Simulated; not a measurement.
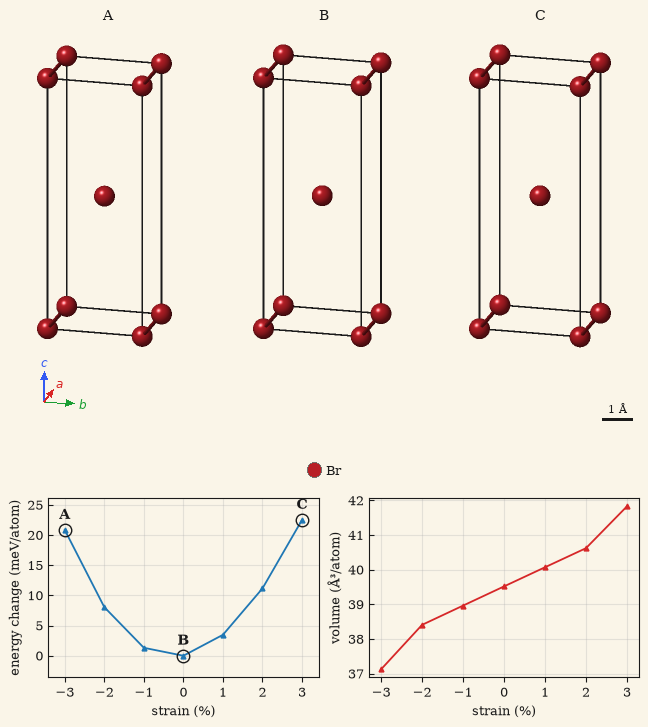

Members of a series of calculations on a crystal of Br (set up in Immm), marked on the first curve. Style: ball-and-stick. Shown: the cell of the calculation, from a free direction.

Level of theory: DFT PBE, scalar-relativistic, plane waves, PAW. Set-up: plane-wave cutoff 420 eV; k-point mesh 16 × 12 × 6; occupations gaussian; smearing width 0.1 eV; no spin polarisation.

Which kind of strain is it, and how does the structure respond?

Biaxial strain in the a–b plane, c and atoms relaxed. A (strain −3.0 %): energy change 20.8 meV/atom, volume 37.13 Å³ per atom. B (strain 0.0 %): energy change 0.0 meV/atom, volume 39.52 Å³ per atom. C (strain 3.0 %): energy change 22.5 meV/atom, volume 41.83 Å³ per atom. The rest compares A with C. Cell: a 2.539 → 2.696 Å (+6.2 %), b 3.300 → 3.504 Å (+6.2 %), c 8.863 → 8.856 Å (−0.1 %). Volume +12.7 %. Among the bonded contacts that change: Br–Br 2.539 → 2.696 Å.

Wall times with 2 atoms in the input, where recorded: PBE single point, 8.5 s; PBE cell relaxation (6 runs), 13 to 32 s each. They ran on one thread (processor not recorded). The times give a sense of scale, and aren't a controlled comparison. The program was a development build.
